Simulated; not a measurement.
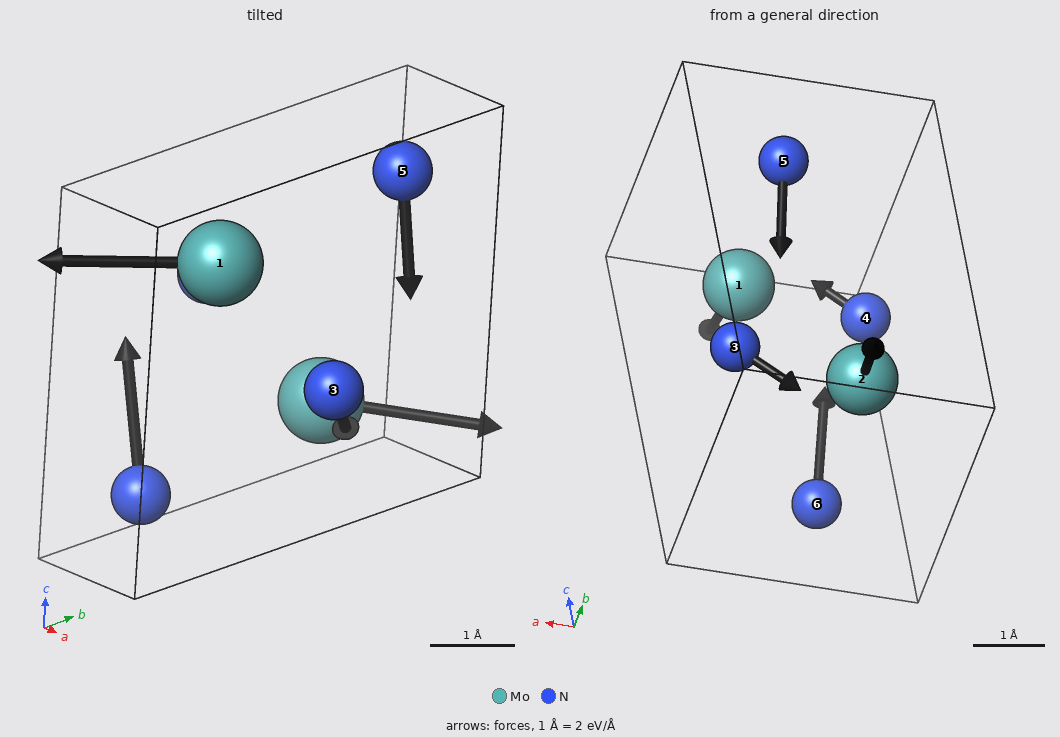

Spheres-only representation of a periodic structure, projected slightly off an axis and from a general direction. The wireframe shows the cell (the run's own, in a reduced setting). The arrows are the computed forces on the atoms.

System: MoN$_{2}$. Computational set-up: DFT PBE, scalar-relativistic, plane waves, PAW, a basis cut at 420 eV, k-points about 0.20 Å⁻¹ apart, Gaussian smearing of 0.15 eV, no spin polarisation.

Question: Is this an equilibrium geometry?

Answer: No. The atoms still feel forces of up to about 3.4 eV/Å, far above a usual threshold of 0.01 to 0.03 eV/Å.

Question: List the mean force on each species.

Answer: Mean magnitudes: about Mo 3.4 eV/Å, N 2.1 eV/Å.

Starting structure: a structure listed in the Materials Project. The cell was then strained or its atoms displaced on purpose. It was run through an electronic-structure code as a DFT input.

Time and hardware: the PBE single point behind this (6 atoms in its input) needed 98 s of wall time on 2 threads of Intel Xeon at 2.5 GHz (Skylake/Cascade Lake), with a peak memory of 1 GiB. The host was shared with other jobs. The program was a development build.
